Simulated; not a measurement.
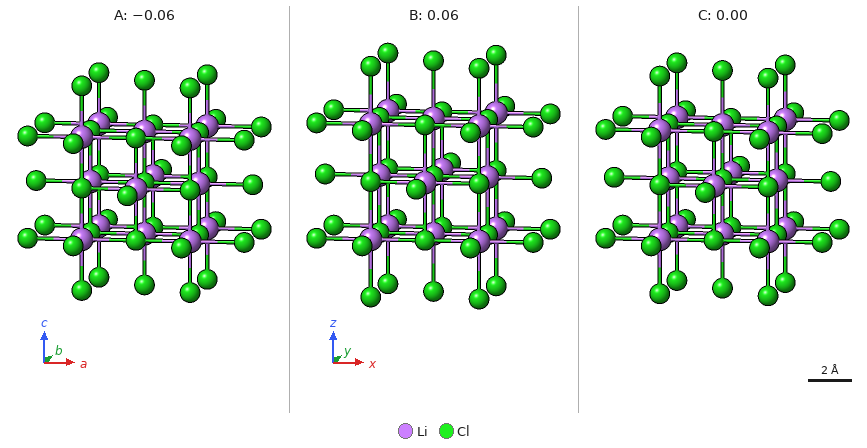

A scan of crystalline LiCl (Fm-3m): the cell is strained along z alone, with the atoms kept at their fractional coordinates. x, y and z are the Cartesian axes of the input. A ball-and-stick model of the conventional cell (4 times the calculation's cell), seen along the b axis, with a slight tilt. Lengths and directions refer to the drawn axes.

Level of theory: DFT PBE, scalar-relativistic, plane waves, PAW. Settings: plane-wave cutoff 420 eV; k-point mesh 8 × 8 × 8; occupations gaussian; smearing width 0.05 eV; no spin polarisation. Energies (free energies at the smearing named) are counted from the cell as listed in its source, which wasn't relaxed.

> Order these geometries by energy, lowest first.

Lowest first: C (the strain 0.00, 0.0 meV/atom), B (the strain 0.06, 5.6 meV/atom), A (the strain −0.06, 16.1 meV/atom). Over the whole scan: the lowest computed point lies at the strain 0.015 (0.0 meV/atom). The end points stand at 16.1 meV/atom (−0.06) and 5.6 meV/atom (0.06). The curvature at zero strain, (1/V) d²E/dε², is about 56 GPa; it is C₃₃ with clamped ions. The distortion takes the space group from Fm-3m to I4/mmm. At the strain −0.06 the cell of the drawing goes c 5.130 → 4.822 Å.

Timing: 10 of the runs behind this (PBE single point; inputs of 2 atoms) took 0.89 to 1.2 s of wall time each (median 0.97 s), on one thread of Arm Neoverse V2. Launch command: `dft run input.yaml --threads 1 --pin off --max-ram 2560MiB --backend cpu --events-out ev --progress --plain --runs-dir out`. The hosts were shared, and the program was a development build.
